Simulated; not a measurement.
Given this structure:

```
CELL_PARAMETERS angstrom
3.67235 0.00000 0.00000
0.00000 3.67235 0.00000
0.00000 0.00000 3.67235
ATOMIC_POSITIONS crystal
Cu 0.00000 0.50000 0.50000
Cu 0.50000 0.00000 0.50000
Cu 0.50000 0.50000 0.00000
Pd 0.00000 0.00000 0.00000
```

Question: Summarise the structure in words.

Answer: The formula is Cu$_{3}$Pd. The lattice is primitive cubic and the space group Pm-3m (No. 221). In terms of structure types, this is Cu₃Au (L1₂) type. Atoms per cell: 4 (3 Cu, 1 Pd). Cu is surrounded by eight Cu and four Pd in a cuboctahedral arrangement (2.60 Å to Cu, 2.60 Å to Pd). About every Pd there are twelve Cu in a cuboctahedral arrangement at 2.60 Å. The bonds build a three-dimensional framework.

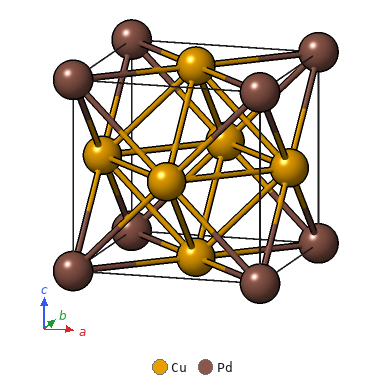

This ball-and-stick model is shown slightly off an axis. Lines trace the edges of the conventional unit cell. Colours: copper orange, palladium brown.

Origin of the cell: a structure as deposited in the Crystallography Open Database. The cell was then strained or its atoms displaced on purpose. A calculation with the program used it as input.

At this level of theory the cell isn't at rest (compressed, at 6 GPa), so its distances can differ from those at equilibrium, the more so the softer the solid.

Timing: the PBE single point behind this (4 atoms in its input) took 19 s (wall time) on one thread (processor not recorded). The command was `dft run input.yaml --threads 1 --pin off --max-ram 1331MiB --backend cpu --events-out ev --progress --plain --runs-dir out`. The program was a development build.
